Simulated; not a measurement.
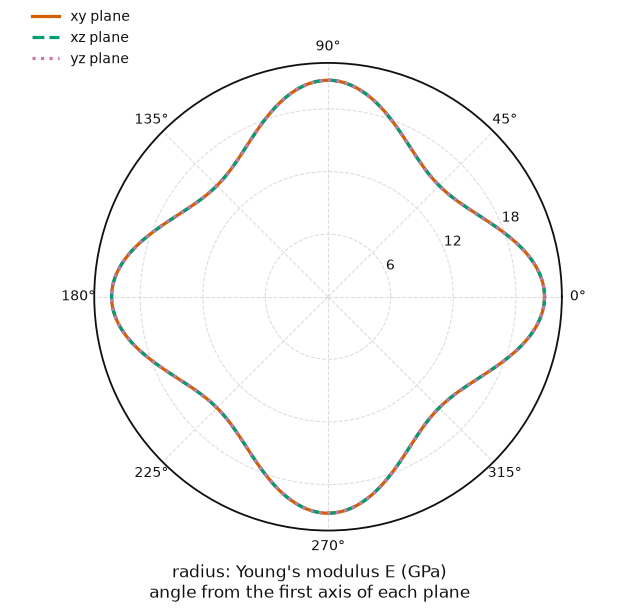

The figure shows the Young's modulus as a function of direction in the xy, xz and yz planes.

Computed with an electronic-structure code: all-electron LAPW DFT, no spin polarisation; elastic constants in Voigt order on the axes of the given cell. Level: PBEsol.

Question: For which of these solids was it computed?
A. Si, Fd-3m (No. 227), 20.2 Å³/atom
B. CsI, Pm-3m (No. 221), 47.6 Å³/atom
C. C, Fd-3m (No. 227), 5.7 Å³/atom

Answer: B, CsI: E along x, y, z: 20.7, 20.7, 20.7 GPa. The others give: Si, E along x, y, z: 120, 120, 120 GPa; C, E along x, y, z: 1020, 1020, 1020 GPa.

For C, limits of the calculation: cell stressed by over 3 GPa.

Cost: 3 timed runs behind this (PBEsol elastic-constant) took 37 to 53 s of wall time each, on one thread of Intel Xeon at 2.5 GHz (Skylake/Cascade Lake). Shared hosts; development build.
